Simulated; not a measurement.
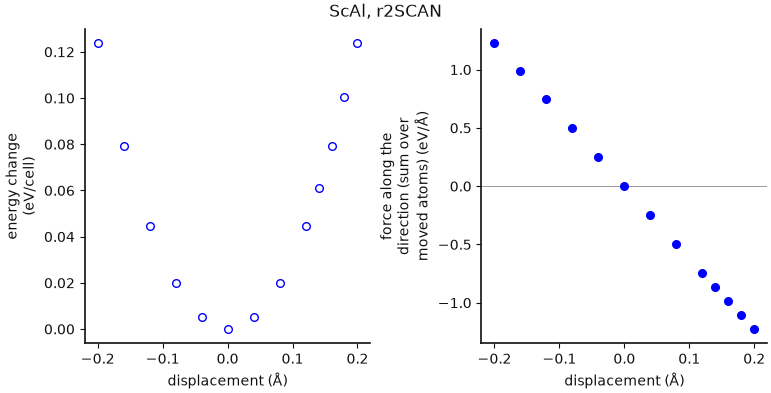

The figure shows the energy change and force along the direction (sum over moved atoms) against displacement for ScAl, space group Pm-3m (No. 221).

Cell as given: a = 5.835 Å, b = 5.835 Å, c = 5.835 Å, α = 109.47°, β = 109.47°, γ = 109.47°; 8 atoms.

How it was computed, with an electronic-structure code: one atom of a crystal moved along a line, all else fixed, by plane-wave density functional theory with PAW datasets, free energies less that of the undisturbed cell; scalar-relativistic. Level: r2SCAN, no spin polarisation.

wave cutoff 500 eV; k mesh 12×12×12; occupations Gaussian; smearing width 0.15 eV; k shift (0, 0, 0) (mesh steps); start relaxed; moved atom 5; direction (0, 1, 0) (Cartesian unit vector).

The points at displacement −0.16, −0.08, 0.04, 0.12 and 0.2 follow from computed ones by symmetry.

Tabulate the plotted points.

| displacement (Å) | energy change (eV/cell) | force along the direction (sum over moved atoms) (eV/Å) |
| --- | --- | --- |
| −0.20 | 0.1237 | 1.23 |
| −0.16 | 0.0794 | 0.99 |
| −0.12 | 0.0448 | 0.74 |
| −0.08 | 0.0200 | 0.50 |
| −0.04 | 0.0050 | 0.25 |
| 0.00 | 0.0000 | 0.00 |
| 0.04 | 0.0050 | −0.25 |
| 0.08 | 0.0200 | −0.50 |
| 0.12 | 0.0448 | −0.74 |
| 0.14 | 0.0609 | −0.87 |
| 0.16 | 0.0794 | −0.99 |
| 0.18 | 0.1004 | −1.11 |
| 0.20 | 0.1237 | −1.23 |

Run times: 8 of the runs behind this (r2SCAN single point; inputs of 8 atoms) needed 17 to 52 s of wall time each (median 43 s), on one thread of AMD EPYC 9R45 (Zen 5). Launch command: `dft run input.yaml --threads 1 --pin off --max-ram 2560MiB --backend cpu --events-out ev --progress --plain --runs-dir out`. The hosts were shared, and the program was a development build.
